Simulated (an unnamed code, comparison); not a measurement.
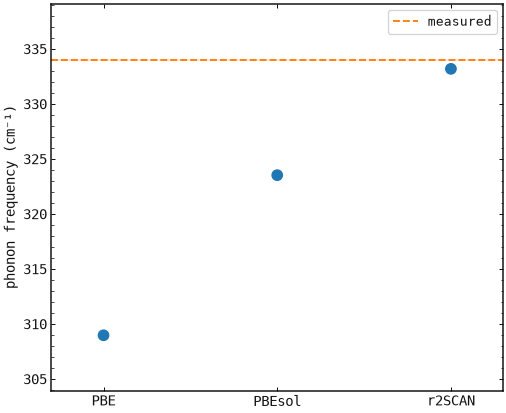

The plot gives the computed phonon frequency (Eu no.2) by several levels of theory beside the measured value for Ga₂O₃ (alpha, corundum), space group R-3c (No. 167).

Cell as given: a = 5.346 Å, b = 5.346 Å, c = 5.346 Å, α = 55.75°, β = 55.75°, γ = 55.75°; 10 atoms.

How it was computed, with the unnamed code: density functional and related methods for the ideal system with static nuclei, beside a published experiment.

```tsv
setting	value
measurement temperature	300 K
```

The measurement: infrared spectroscopic ellipsometry; epitaxial films on m-plane and c-plane sapphire.

Settings: PBE: 420 eV, k mesh 9×9×9, own relaxed cell; PBEsol: 420 eV, k mesh 6×6×6, own relaxed cell; r2SCAN: 500 eV, k mesh 6×6×6, own relaxed cell.

Where a cell is printed it is the start; the values come from the cell relaxed at the level named.

Q: What is the measured value?

A: The measured value is 334.0 ± 0.1 cm⁻¹.

Q: Which level comes nearest, and how far is each from the measurement?

A: Nearest: r2SCAN. From nearest to farthest: r2SCAN 333.2 (−0.2 %); PBEsol 323.5 (−3.1 %); PBE 309.0 (−7.5 %) (values in cm⁻¹).

Keep in mind: about the measurement and the calculation: same mode; the paper's Eu-3 is the second Eu level counted upwards; runs made as convergence tests (coarser mesh, lower cutoff, thinner slab) are left out here.

Notes kept with the whole set of runs made for this paper; some concern runs or levels that aren't shown here:
- Warning in the output of PBE, coarse k mesh gamma on 3×3×3: WARN: field response: ε∞ stands inside a basis, on 6×6×6 points; the force constants stand on the 3×3×3 k-mesh, whose period is 10.74 times the interband length at k = (0.0000, 0.0000, 0.0000), direct gap 2.636 eV, under 14: take them and everything formed from them as unconverged, and compare with a denser kpoints.mp_grid
- The levels marked 'coarse k mesh' or 'cutoff lowered' are unconverged on purpose, to show what the saving costs.
- The runs used are flagged as follows: the k mesh is coarse for the response to a field (PBE, coarse k mesh gamma on 3×3×3).
- A check of the database entry that serves as start cell says: measured hot, at 773 K. It is no reference to that extent; relaxed levels don't depend on it.
- Finished on this crystal but giving none of the quantities compared: PBEsol+SOC, G0W0 on PBE, dielectric-dependent PBE0, r2SCANh.

The computed values:

| source | phonon frequency (cm⁻¹) |
| --- | --- |
| PBE | 309.0 |
| PBEsol | 323.5 |
| r2SCAN | 333.2 |
| measured | 334.0 |

Cost: 12 of the runs behind this (unnamed code) needed 10 s to 38 min of wall time each (median 1.9 min), on 1 to 4 threads of various AMD EPYC, Arm Neoverse and Intel Xeon processors. Among them: PBEsol cell relaxation (10 atoms), 10 s on 4 threads; r2SCAN cell relaxation (10 atoms), 12 s on 4 threads; PBE cell relaxation (2 runs, 10 atoms), 10 to 34 s each on 1 to 4 threads; r2SCAN phonon run, 7.7 min on 4 threads; PBEsol phonon run, 8.7 min on 4 threads; PBE phonon run (2 runs), 3.3 to 38 min each on 1 to 4 threads. Launch command of the longest: `dft run input.yaml --threads 4 --pin off --max-ram 10240MiB --backend cpu --events-out ev --progress --plain --runs-dir out`. Each time covers all that its run computed. The hosts were shared, so the times are rough. The unnamed code was a development build.
